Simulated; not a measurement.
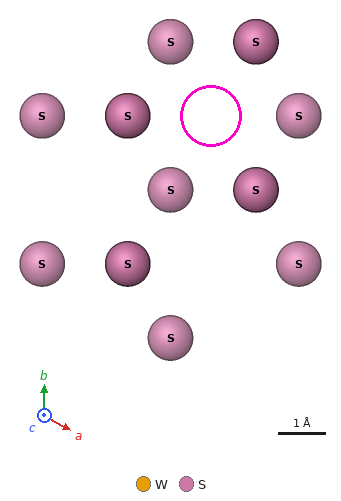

Perfect WS2. The picture is a ball-and-stick view of the atoms within 4.6 Å of one point, in a slice 5.0 Å thick across the line of sight, seen along the c axis.

Method: DFT PBE, scalar-relativistic, plane waves, PAW. (plane-wave cutoff 420 eV; k-point mesh 2 × 2 × 2; occupations gaussian; smearing width 0.01 eV; mesh shifted by (0.5, 0.5, 0.5); collinear spin) The cell is small and the k-mesh coarse, so the numbers are rough. The axes drawn are those of the host's conventional cell.

An extra nitrogen atom is put between the host's atoms (an interstitial) at the ringed place, in charge state 0. The supercell has 39 sites, and the atoms are relaxed at the host's cell.

Q: Predict the relaxed surroundings of the defect.

A: The N atom starts with 6 S at 2.81 to 2.87 Å around its place and ends with 1 S at 1.54 Å. Of the host's atoms, a sulfur atom moves furthest from its site, by 0.05 Å. The N atom itself moves about 1.85 Å from where it was put, the exact value depending on how a shift of the host is counted. The cell's net moment is 1.00 μB.

The relaxed defect, seen from the same direction:

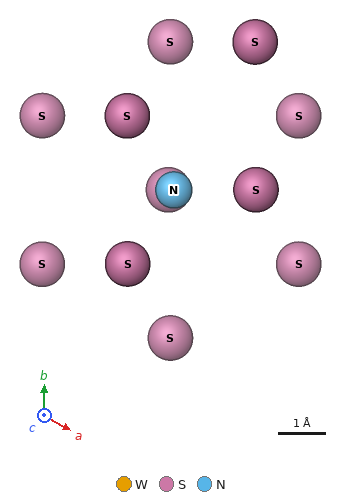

Wall times, where recorded: PBE single point (39 atoms), 8.5 s on 4 threads of Intel Xeon 6975P-C (Granite Rapids); PBE relaxation (40 atoms), 65 min on 4 threads of Intel Xeon at 2.5 GHz (Skylake/Cascade Lake). Each time covers all that its run computed. The machines were shared with other jobs. The program was a development build.
